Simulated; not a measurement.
System: Zn₂SeS, space group R3m (No. 160).

Structure:
```cif
data_structure
_symmetry_space_group_name_H-M 'P 1'
_symmetry_Int_Tables_number 1
_cell_length_a 6.7706
_cell_length_b 6.7706
_cell_length_c 6.7706
_cell_angle_alpha 33.544
_cell_angle_beta 33.544
_cell_angle_gamma 33.544
_cell_volume 84.41
loop_
_atom_site_label
_atom_site_type_symbol
_atom_site_fract_x
_atom_site_fract_y
_atom_site_fract_z
_atom_site_occupancy
Se1 Se 0.62453 0.62453 0.62453 1
Zn1 Zn 0.49638 0.49638 0.49638 1
Zn2 Zn 0.00374 0.00374 0.00374 1
S1 S 0.12535 0.12535 0.12535 1
```

Computed with an electronic-structure code: plane-wave DFT, no spin polarisation; energies at scaled volumes of the given cell, shape and fractions fixed, counted from the fit's minimum, third-order Birch-Murnaghan fit. Level: LDA.

- k mesh: 8×8×8
- occupations: Fermi–Dirac
- smearing width: 0.05 eV
- potentials: built-in PAW
- wave cutoff: 420 eV
- density cutoff: 1680 eV

Predict the energy and pressure against volume. The volume takes the values 19.84, 20.26, 20.68, 21.10, 21.52, 21.95, 22.37 Å³/atom.

A third-order Birch–Murnaghan fit gives V0 = 20.05 Å³/atom, B0 = 78.6 GPa and B′ = 4.5. The energy rises from 0.54 meV/atom at volume 19.84 Å³/atom to 54.02 meV/atom at 22.37 Å³/atom. The pressure falls from 0.84 GPa at volume 19.84 Å³/atom to −6.73 GPa at 22.37 Å³/atom, and changes sign near 20.05 Å³/atom.

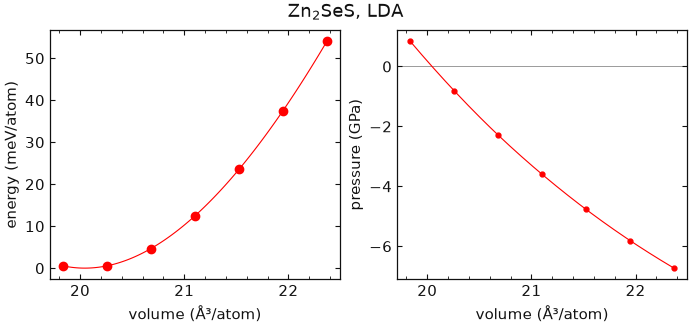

Caveats: the atomic fractions, and in a volume scan the shape, are frozen while scaling, which makes layered, chain and framework solids too stiff.

Time and hardware: a run of the LDA equation of state behind this (4 atoms in its input) took 80 s on 2 threads of Arm Neoverse V1. The host was shared with other jobs. The program was a development build.
